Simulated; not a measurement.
A series of calculations on Au

### Relaxation

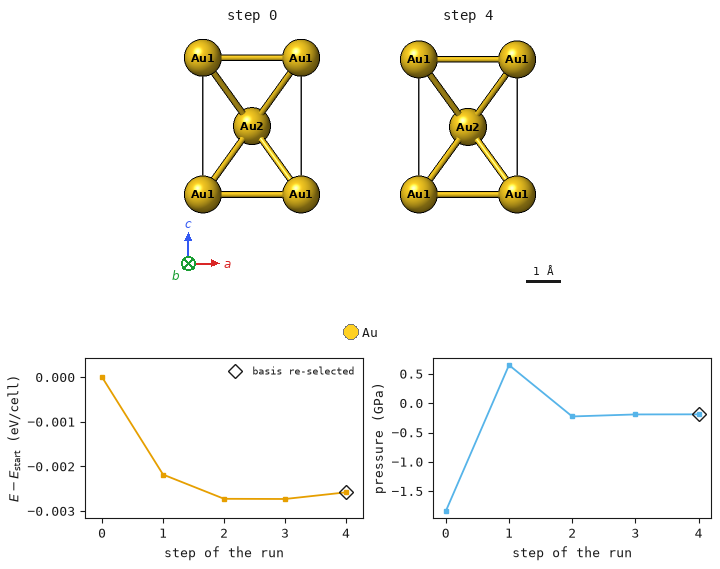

First and last geometry of a relaxation of solid Au (set up in I4/mmm), with the history of the run. Style: ball-and-stick. Shown: the cell of the calculation, along the b axis.

Case: biaxial strain in the a-b plane of +1.0 %; c and atoms relaxed.

Method: DFT PBE, scalar-relativistic, plane waves, PAW. Settings: plane-wave cutoff 420 eV; k-point mesh 18 × 18 × 12; occupations gaussian; smearing width 0.1 eV; no spin polarisation; cell relaxed at fixed a, b, gamma; force threshold 0.008 eV/Å; at most 40 steps.

What do the curves and the structures tell?

It converged. After 3 accepted moves (4 points after the start) the energy has fallen by 2.6 meV per cell of the calculation. All forces vanish by symmetry, so only the cell relaxes. Pressure: −1.84 GPa at the start and −0.19 GPa at the end. The SCF was repeated once at an unchanged geometry on a basis and grid sized afresh for the cell, which shifted the energy by 0.1 meV per cell of the calculation at most. The atoms keep their places relative to the cell (all moves are under 0.005 Å). The drawn cell changes as follows: a = b unchanged at 2.969 Å, c 4.133 → 4.082 Å (−1.2 %); the volume changes by −1.2 %. Among the contacts that change: Au1–Au2 2.946 → 2.928 Å. The space group stays I4/mmm (No. 139). Cost: 50 s on 1 thread of Intel(R) Xeon(R) Platinum 8375C CPU @ 2.90GHz (Ice Lake) (shared host), peak memory 0.61 GiB.

### Relaxation

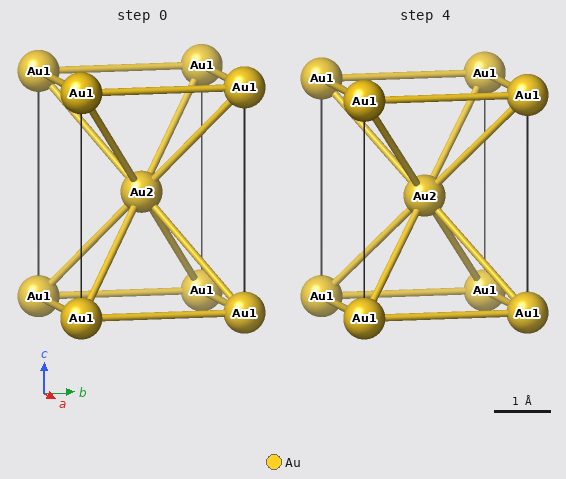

The structure of crystalline Au (set up in I4/mmm) before (left) and after (right) a relaxation, at one scale.

The picture is a ball-and-stick view of the cell of the calculation, seen slightly off an axis.

Case: biaxial strain in the a-b plane of +3.0 %; c and atoms relaxed.

Computed with an electronic-structure code, DFT PBE, scalar-relativistic, plane waves, PAW.

Input file:
```yaml
crystal:
  lattice:
    - [2.1413165217, 2.1413165217, 0.0]
    - [-2.1413165217, 2.1413165217, 0.0]
    - [0.0, 0.0, 4.0830540278]
  atoms:
    - { symbol: Au, position: [0.0, 0.0, 0.0] }
    - { symbol: Au, position: [0.5, 0.5, 0.5] }
basis:
  ecutwfc: 420
kpoints:
  mp_grid: { grid: [18, 18, 12] }
hamiltonian:
  xc: pbe
scf:
  occupations: { method: gaussian, width: 0.1 }
output:
  forces: true
  stress: true
  eigenvalues: true
  write_density: true
  write_potential: true
  elf: true
  volumetric_format: npy
relax:
  adjacent_minimum: "off"
  f_tol: 0.008
  max_steps: 40
  cell: { stress_tol: 0.015, fix: [a, b, gamma] }
```

Launched with:
```bash
dft run input.yaml --threads 1 --pin off --max-ram 2560MiB --backend cpu --events-out ev --progress --plain --runs-dir out
```

> What changed between the two?

After 3 accepted moves (4 points after the start) the energy has fallen by 9.4 meV per atom. All forces vanish by symmetry, so only the cell relaxes. Pressure: −5.02 GPa at the start and −0.79 GPa at the end. The SCF was repeated once at an unchanged geometry on a basis and grid sized afresh for the cell, which shifted the energy by 0.2 meV per atom at most. No atom moves by more than 0.005 Å relative to the cell. The drawn cell changes as follows: a = b unchanged at 3.028 Å, c 4.083 → 3.945 Å (−3.4 %); the volume changes by −3.4 %. Some distances before and after: Au1–Au2 2.959 → 2.912 Å. The space group stays I4/mmm (No. 139). Cost: 61 s on 1 thread of Intel(R) Xeon(R) Platinum 8375C CPU @ 2.90GHz (Ice Lake) (shared host), peak memory 0.66 GiB.

### A change

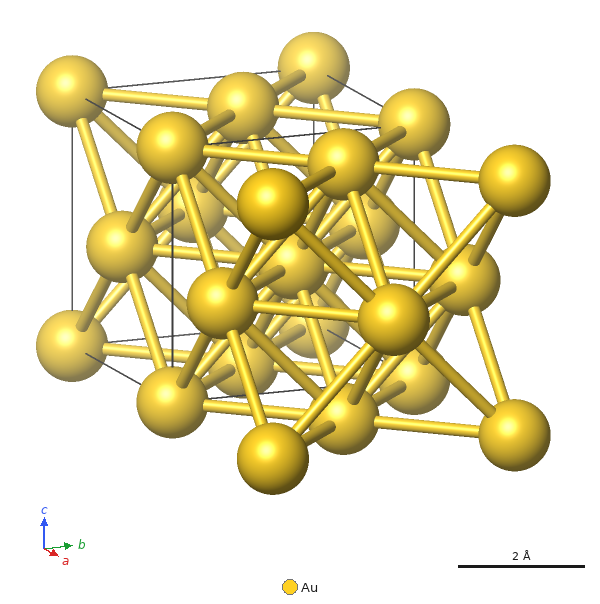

This is a crystal of Au (set up in Fm-3m). A ball-and-stick model of the conventional cell (2 times the calculation's cell), repeated 2 × 1 × 1 with one cell outlined, seen slightly off an axis. Lengths and directions refer to the drawn axes.

The calculation used DFT PBE, scalar-relativistic, plane waves, PAW. Settings: plane-wave cutoff 420 eV; k-point mesh 18 × 18 × 12; occupations gaussian; smearing width 0.1 eV; no spin polarisation.

The variant: Biaxial strain in the a–b plane, +3.0 %, is applied. The c axis and the atoms are relaxed.

Predict the response.

Answer. The energy rises by 3.4 meV per atom. The pressure goes from 0.0 to −0.8 GPa. The principal stresses (compression positive) are 0.0 GPa along c and −1.2 GPa across it. Cell: a = b 4.158 → 4.283 Å (+3.0 %), c 4.158 → 3.945 Å (−5.1 %). Volume +0.7 %. The atoms keep their places relative to the cell (all moves are under 0.005 Å). Near-neighbour distances before and after: Au–Au 2.940 → 2.912 to 3.028 Å. The space group (tolerance 0.01 Å) goes from Fm-3m (No. 225) to I4/mmm (No. 139).

Drawn alike, the variant:

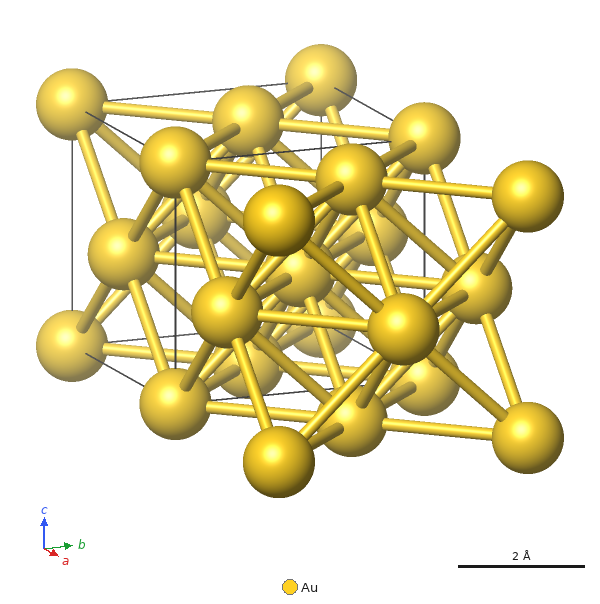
